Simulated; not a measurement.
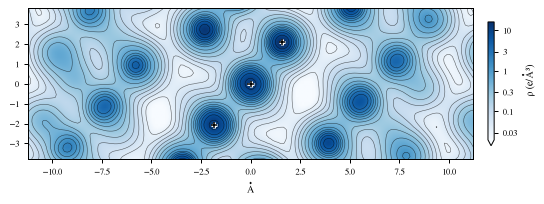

The valence electron density on a plane through atoms (crosses mark nuclei in the plane).

Method: Kohn-Sham DFT of a periodic cell, RPBE, built-in PAW.

Candidates:
A. BiBrO, a = 3.99 Å, b = 3.99 Å, c = 10.30 Å, α = 90.00°, β = 90.00°, γ = 90.00°. Space group P4/nmm.
B. TePt, a = 4.04 Å, b = 4.04 Å, c = 21.38 Å, α = 90.00°, β = 90.00°, γ = 120.00°. Space group R-3m.

Question: Which candidate gave the map?

Answer: Candidate B: TePt on the (111) plane of the conventional cell, which holds Pt and Te. Te–Pt (2.64 Å): the density is about 0.52 e/Å³ at the midpoint.

Time and hardware: of two timed runs behind this (RPBE cell relaxation), the shorter took 48 s of wall time and the longer 51 s, on 2 threads of Intel Xeon 6975P-C (Granite Rapids) or Intel Xeon Platinum 8259CL (Skylake/Cascade Lake). Shared hosts; development build.
